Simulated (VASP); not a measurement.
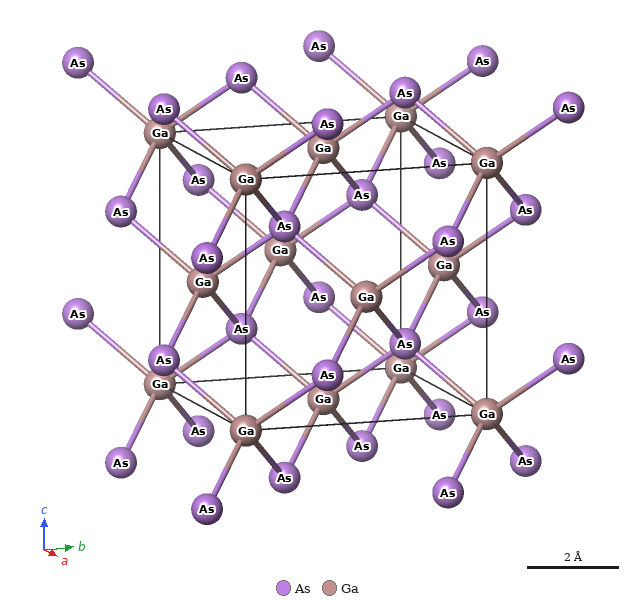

GaAs, zinc blende type, space group F-43m (No. 216), a = 5.654 Å, b = 5.654 Å, c = 5.654 Å, α = 90.00°, β = 90.00°, γ = 90.00°. A ball-and-stick rendering, viewed slightly off an axis. Thin lines show the conventional unit cell, with boundary atoms drawn in all their periodic places. Bonded atoms from the next cells complete the picture. This one geometry was run with nine functionals. The cell is a structure as deposited in the Crystallography Open Database.

Alike in all runs: VASP 6.6.1; cutoff 520 eV; k mesh 8 × 8 × 8 on the run's cell of 2 atoms; occupations fermi-dirac, width 0.05 eV; no spin polarisation; no spin-orbit coupling. LDA runs use LDA potentials, the others PBE ones. One further level without a band path is left out.

```tsv
level	pressure (GPa)	gap (eV)
LDA	-1.6	0.33
revPBE	4.8	0.61
revTPSS	0.5	0.71
LAK	4.4	1.48
PBEsol	?	?
SCAN	0.4	0.72
MS2	0.0	0.93
TPSS	2.1	0.67
rSCAN	0.6	0.96
```

### Fill in the row of PBEsol.

Pressure 0.3 GPa; gap 0.46 eV. That is between MS2 and SCAN in pressure.

### Order the levels by the equilibrium volume that these pressures point to, smallest first.

LDA (-1.6 GPa), MS2 (0.0 GPa), PBEsol (0.3 GPa), SCAN (0.4 GPa), revTPSS (0.5 GPa), rSCAN (0.6 GPa), TPSS (2.1 GPa), LAK (4.4 GPa), revPBE (4.8 GPa). A higher pressure at one volume points to a larger equilibrium volume, as long as the bulk moduli are alike; rows a few tenths of a GPa apart can't be told apart.

Gaps are the least found on the k-mesh or band path.

Caveat: rows whose functional differs from that of their potentials carry a shift in pressure and volume, which can reorder them.

Time and hardware: 9 timed runs behind this (inputs of 2 atoms) took 33 s to 13 min of wall time each (median 3.1 min), on one MPI rank of various AMD EPYC and Intel Xeon processors. Of these: revPBE band structure, 33 s; LDA band structure, 48 s; MS2 band structure, 2.7 min; TPSS band structure, 3.1 min; rSCAN band structure, 3.2 min; LAK band structure, 13 min. Launch command: `mpirun -np 1 vasp_std > vasp.out`. This isn't a like-for-like benchmark. The hosts were shared with other jobs, which can slow a run.
